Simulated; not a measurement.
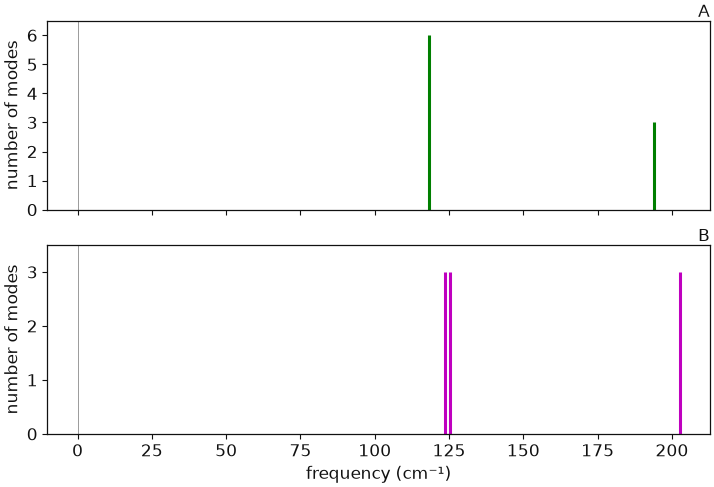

The figure compares two calculations of the zone-centre optical phonon frequencies (the three acoustic modes are left out). The first is for YPt₃, space group Pm-3m (No. 221).

Cell as given: a = 4.064 Å, b = 4.064 Å, c = 4.064 Å, α = 90.00°, β = 90.00°, γ = 90.00°; 4 atoms.

Method: harmonic phonon frequencies at the zone centre with atoms at rest in the given cell, without the long-range term of polar modes, the three translations left out, imaginary frequencies are negative; plane waves with PAW datasets, Γ-centred k mesh. Level: PBEsol, no spin polarisation.

```json
{"setting": "wave cutoff", "value": "420 eV"}
{"setting": "k mesh", "value": "10×10×10"}
{"setting": "occupations", "value": "Fermi–Dirac"}
{"setting": "smearing width", "value": "0.15 eV"}
{"setting": "pressure", "value": "0 GPa"}
{"setting": "phonon method", "value": "linear response"}
```

In the second, the cell is expanded by 2.0 % in volume, to 17.12 Å³/atom.

Which of A and B is the second calculation, and what did the change do?

Answer. A. The highest mode falls from 202.7 to 194.0 cm⁻¹ (−4.3 %) and the lowest optical mode falls from 123.6 to 118.1 cm⁻¹ (−4.4 %). The shift of the highest mode amounts to a Grüneisen parameter of 2.22.

For both, limits of the calculation: metal sensitive to the k mesh.

Of two timed runs behind this (PBEsol phonon), the shorter took 3.1 min of wall time and the longer 3.2 min, on one thread of Arm Neoverse V2. Launch command: `dft run input.yaml --threads 1 --pin off --max-ram 3072MiB --backend cpu --events-out ev --progress --plain --runs-dir out`. The hosts were shared, and the program was a development build.
